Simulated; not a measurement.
A periodic structure is given below.

```xyz
3
Lattice="3.0857 0.0000 0.0000 -1.5428 2.6723 0.0000 0.0000 0.0000 3.4481" Properties=species:S:1:pos:R:3 pbc="T T T"
Sc    0.0000    0.0000    0.0000
B     0.0000    1.7815    1.7241
B     1.5428    0.8908    1.7241
```

**Interpret the file: composition, symmetry and coordination.**

Composition: ScB₂. The space group is P6/mmm (No. 191); the lattice is primitive hexagonal. Structure type: AlB₂ type. One cell contains 1 Sc, 2 B, 3 atoms in all. Sc bonds to twelve B at 2.48 Å. About every B there are six Sc and three B (2.48 Å to Sc, 1.78 Å to B). The bonds build a three-dimensional framework.

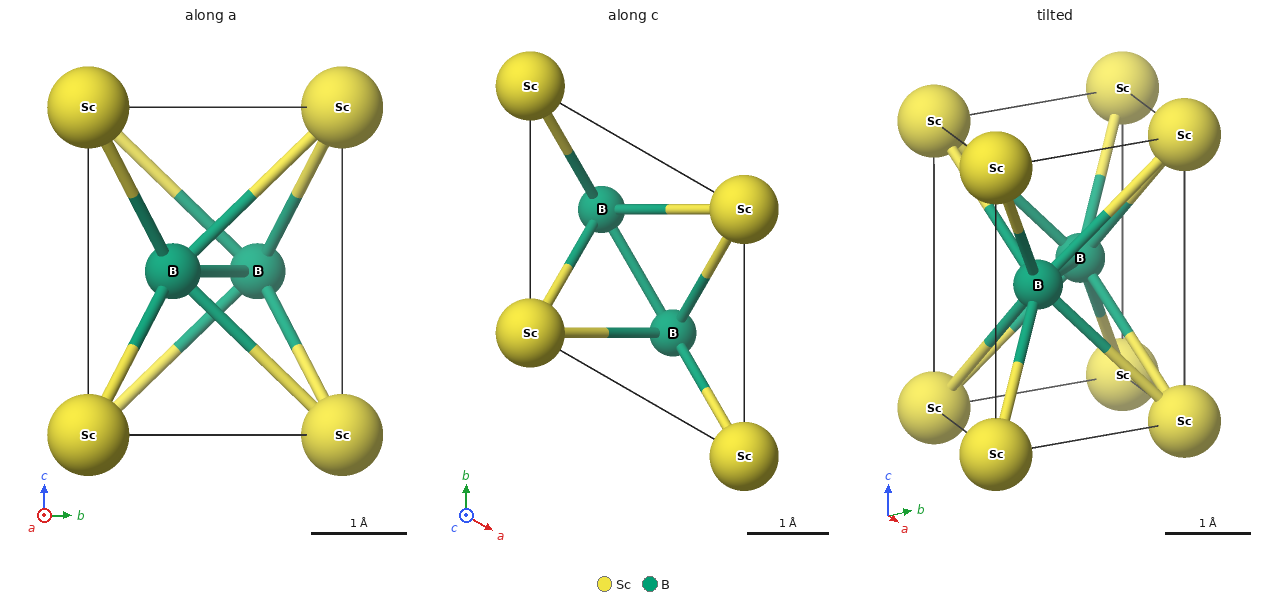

Shown here is a ball-and-stick view of the crystal, taken along the a axis, along the c axis and slightly off an axis. The conventional unit cell is outlined; an atom on or near a face, edge or corner is repeated at each equivalent position. Colours: scandium yellow, boron teal.

The initial geometry was a structure as deposited in the Crystallography Open Database. The cell was then strained or its atoms displaced on purpose. An electronic-structure calculation with the program was run on it.

At this level of theory the run's own cell isn't at rest (compressed, at 8 GPa), so its distances can differ from those at equilibrium, the more so the softer the solid.

Time and hardware: the run behind this (3 atoms in its input) took 8.2 s on one thread of Arm Neoverse V2, with a peak memory of 0.44 GiB. The command was `dft run input.yaml --threads 1 --pin off --max-ram 4096MiB --backend cpu --events-out ev --progress --plain --runs-dir out`. The host was shared, so the time is rough. The program was a development build.
